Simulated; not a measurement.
# ZrTi₉O₂₀ (cell with a defect): what the fields show

The calculation's input:

```
crystal:
  lattice:
    - [-5.6531885842, 1.8843961947, -4.7791519191]
    - [-1.8843961947, -5.6531885842, 4.7791519191]
    - [1.8843961947, 5.6531885842, 4.7791519191]
  atoms:
    - { symbol: Zr, position: [0.4, 0.6, 0.8] }
    - { symbol: Ti, position: [0.0, 0.0, 0.0] }
    - { symbol: Ti, position: [0.8, 0.2, 0.6] }
    - { symbol: Ti, position: [0.6, 0.4, 0.2] }
    - { symbol: Ti, position: [0.2, 0.8, 0.4] }
    - { symbol: Ti, position: [0.7, 0.55, 0.65] }
    - { symbol: Ti, position: [0.3, 0.95, 0.85] }
    - { symbol: Ti, position: [0.1, 0.15, 0.45] }
    - { symbol: Ti, position: [0.9, 0.35, 0.05] }
    - { symbol: Ti, position: [0.5, 0.75, 0.25] }
    - { symbol: O, position: [0.7, 0.7574304757, 0.8574304757] }
    - { symbol: O, position: [0.3, 0.1574304757, 0.0574304757] }
    - { symbol: O, position: [0.1, 0.3574304757, 0.6574304757] }
    - { symbol: O, position: [0.9, 0.5574304757, 0.2574304757] }
    - { symbol: O, position: [0.5, 0.9574304757, 0.4574304757] }
    - { symbol: O, position: [0.6, 0.6074304757, 0.4074304757] }
    - { symbol: O, position: [0.2, 0.0074304757, 0.6074304757] }
    - { symbol: O, position: [1.0, 0.2074304757, 0.2074304757] }
    - { symbol: O, position: [0.8, 0.4074304757, 0.8074304757] }
    - { symbol: O, position: [0.4, 0.8074304757, 0.0074304757] }
    - { symbol: O, position: [0.7, 0.3425695243, 0.4425695243] }
    - { symbol: O, position: [0.3, 0.7425695243, 0.6425695243] }
    - { symbol: O, position: [0.1, 0.9425695243, 0.2425695243] }
    - { symbol: O, position: [0.9, 0.1425695243, 0.8425695243] }
    - { symbol: O, position: [0.5, 0.5425695243, 0.0425695243] }
    - { symbol: O, position: [0.4, 0.3925695243, 0.5925695243] }
    - { symbol: O, position: [1.0, 0.7925695243, 0.7925695243] }
    - { symbol: O, position: [0.8, 0.9925695243, 0.3925695243] }
    - { symbol: O, position: [0.6, 0.1925695243, 0.9925695243] }
    - { symbol: O, position: [0.2, 0.5925695243, 0.1925695243] }
  host:
    lattice:
      - [-1.8843961947, 1.8843961947, 4.7791519191]
      - [1.8843961947, -1.8843961947, 4.7791519191]
      - [1.8843961947, 1.8843961947, -4.7791519191]
    atoms:
      - { symbol: Ti, position: [0.0, 0.0, 0.0] }
      - { symbol: Ti, position: [0.75, 0.25, 0.5] }
      - { symbol: O, position: [0.9574304757, 0.4574304757, 0.5] }
      - { symbol: O, position: [0.2074304757, 0.2074304757, 0.0] }
      - { symbol: O, position: [0.5425695243, 0.0425695243, 0.5] }
      - { symbol: O, position: [0.7925695243, 0.7925695243, 0.0] }
basis:
  ecutwfc: 420
  xc_grid: 2
kpoints:
  mp_grid: { grid: [2, 2, 2], shift: [0.5, 0.5, 0.5] }
hamiltonian:
  xc: pbesol
scf:
  occupations: { method: gaussian, width: 0.02 }
output:
  forces: true
  stress: false
  eigenvalues: true
  charged_corrections: { defect_position: [0.4, 0.6, 0.8] }
  write_density: true
  write_potential: true
  elf: true
  volumetric_format: npy
relax:
  adjacent_minimum: "off"
  f_tol: 0.03
  max_steps: 40
```

Command:

```sh
dft run input.yaml --threads 8 --pin off --max-ram 16384MiB --backend cpu --events-out ev --progress --plain --runs-dir out
```

The fields are those of the run's last geometry, not of the input's.

Computed without spin polarisation.

All numbers below come from DFT PBEsol, scalar-relativistic, plane waves, PAW.

Core electrons are frozen (PAW), and the valence fields are smoothed inside the atomic spheres.

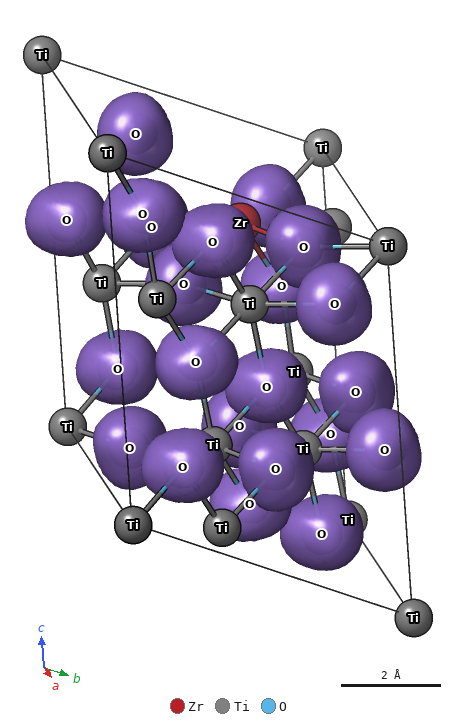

Figure 1. Isosurface of the ELF at 0.75 (purple), seen slightly off an axis. Core shells and regions of very low density are left out. Sticks mark near contacts.

**Where are the electrons localised?**

The surface consists of 20 regions wrapped around O (the valence shell of each), counted in one cell of 30 atoms. Regions shared between cells count once.


Ti–O (1.89 Å): the ELF peaks at about 0.80 in the valence shell of O, 0.6 Å from its nucleus, and is about 0.25 at the midpoint: no localised pair shows between them. Zr–O (2.02 Å): the ELF peaks at about 0.85 in the valence shell of O, 0.6 Å from its nucleus, and drops to about 0.25 between the two atoms: no shared electron pair shows on this line.

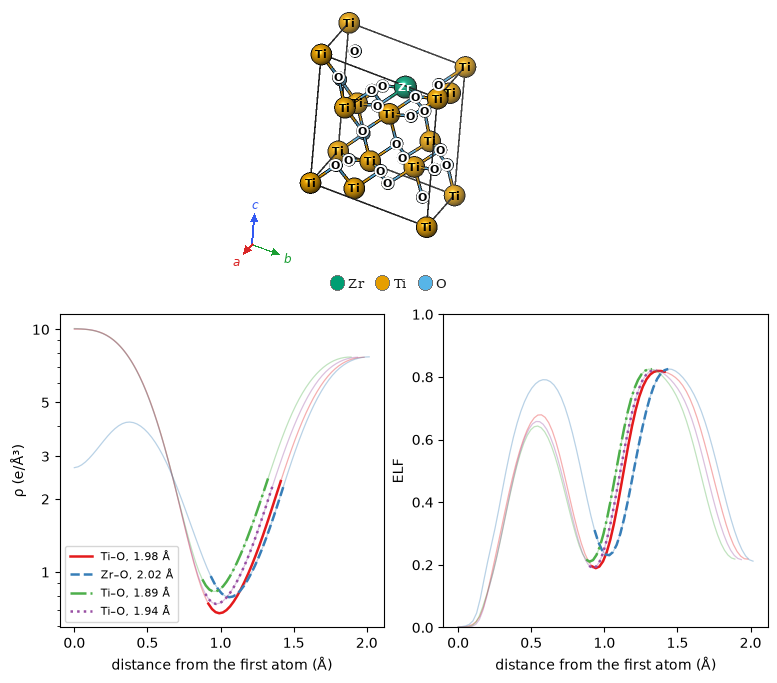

Figure 2. Valence pseudo-density and electron localisation function along straight lines between neighbouring atoms. Thin, pale parts lie inside the atomic spheres. The structure is drawn too.

**Compare the contacts.**

Ti–O (1.98 Å): ρ at the midpoint is about 0.68 e/Å³; the ELF peaks at about 0.80 in the valence shell of O, 0.6 Å from its nucleus, and is about 0.20 at the midpoint (no localised pair shows between them).
Zr–O (2.02 Å): ρ at the midpoint is about 0.82 e/Å³; the ELF peaks at about 0.85 in the valence shell of O, 0.6 Å from its nucleus, and drops to about 0.25 between the two atoms: no localised pair shows between them.
Ti–O (1.89 Å): ρ is about 0.83 e/Å³ halfway; the ELF peaks at about 0.80 in the valence shell of O, 0.6 Å from its nucleus, and is about 0.25 at the midpoint: no localised pair shows between them.
Ti–O (1.94 Å): ρ at the midpoint is about 0.74 e/Å³; the ELF peaks at about 0.80 in the valence shell of O, 0.6 Å from its nucleus, and is about 0.20 at the midpoint: no localised pair shows between them.

**Does the calculation make it a metal, or give it a gap?**

It is gapped, with a Kohn–Sham gap of 2.4 eV on the k-point mesh (the band edges may lie off the mesh, which would make the gap smaller).

The PBEsol relaxation behind this (30 atoms in its input) took 28 s of wall time on 8 threads of Arm Neoverse V2, with a peak memory of 1.1 GiB. The machine was shared with other jobs. The program was a development build.
